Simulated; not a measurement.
Se

The calculation's input:

```
crystal:
  lattice:
    - [5.7523437139, 3.3872867474, 1.6107438999]
    - [-5.6096560099, 3.2168567516, 1.4403139041]
    - [-0.076252854, -6.5377086491, 1.377932196]
  atoms:
    - { symbol: Se, position: [0.28066, 0.16251, 0.91818] }
    - { symbol: Se, position: [0.91818, 0.28066, 0.16251] }
    - { symbol: Se, position: [0.16251, 0.91818, 0.28066] }
    - { symbol: Se, position: [0.71934, 0.83749, 0.08182] }
    - { symbol: Se, position: [0.08182, 0.71934, 0.83749] }
    - { symbol: Se, position: [0.83749, 0.08182, 0.71934] }
kpoints:
  mp_grid: { grid: [6, 6, 6] }
scf:
  occupations: { method: fermi_dirac, width: 0.01 }
hamiltonian:
  xc: pbesol
  pseudopotentials: { kind: paw }
output:
  forces: true
  stress: true
  eigenvalues: true
  efg: { contact_densities: true }
  write_density: true
  write_potential: true
  elf: true
  volumetric_format: npy
```

Launched as:

```sh
dft run input.yaml --threads 2 --pin off --max-ram 8192MiB --backend cpu --events-out ev --progress --plain --runs-dir out
```

Below, planes, directions and counts refer to the conventional cell (a = 4.43 Å, b = 6.63 Å, c = 6.68 Å, α = 114.87°, β = 101.03°, γ = 102.24°).

Space group P-1; changed on purpose from its base cell (equal xy, yz and zx shear strains of +3 %, PAW files); not relaxed (largest force 0.6 eV/Å).

Method: DFT, PBEsol, PAW with the program's default frozen-core files, scalar-relativistic.

Predict the valence pseudo-density and electron localisation function between the atoms.

Se–Se (2.33 Å): the density is about 0.7 e/Å³ at the midpoint; the ELF peaks at about 0.70 between the atoms.

Does the calculation make it a metal, or give it a gap?

It is gapped, with a Kohn–Sham gap of 1.0 eV at the computed k-points, an upper bound to the gap of this method.

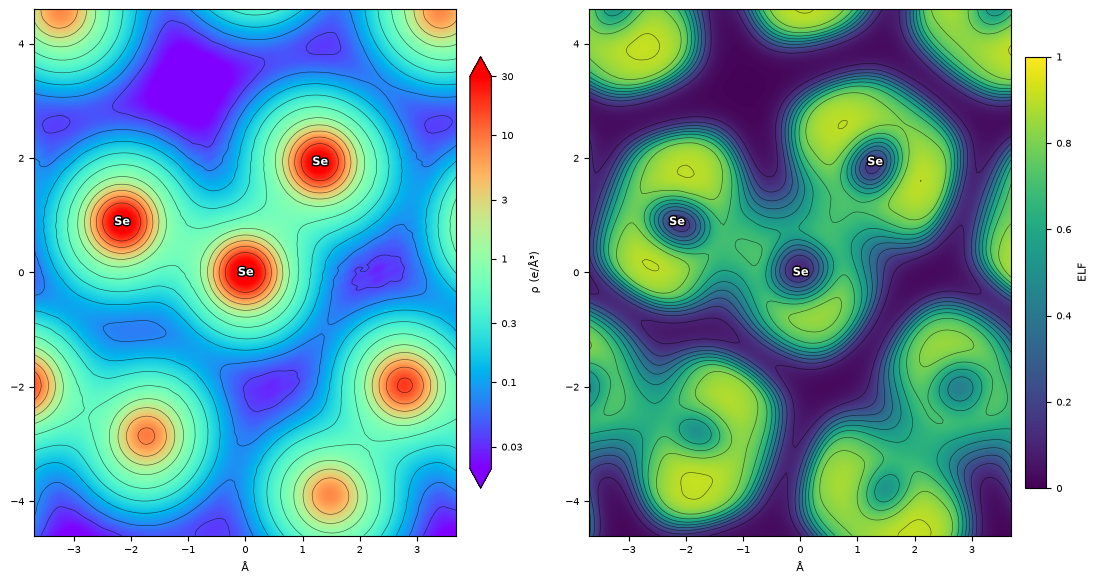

Computed valence pseudo-density and electron localisation function on the (110) plane of the conventional cell, in this order. Atoms just off the plane (Se, 0.3 Å away) can leave unmarked features too.

In a PAW calculation such maps are meaningful between the atoms, not at the nuclei.

Time and hardware: the run behind this (6 atoms in its input) needed 36 s of wall time on 2 threads of Arm Neoverse V2, with a peak memory of 0.94 GiB. The host was shared with other jobs. The program was a development build.
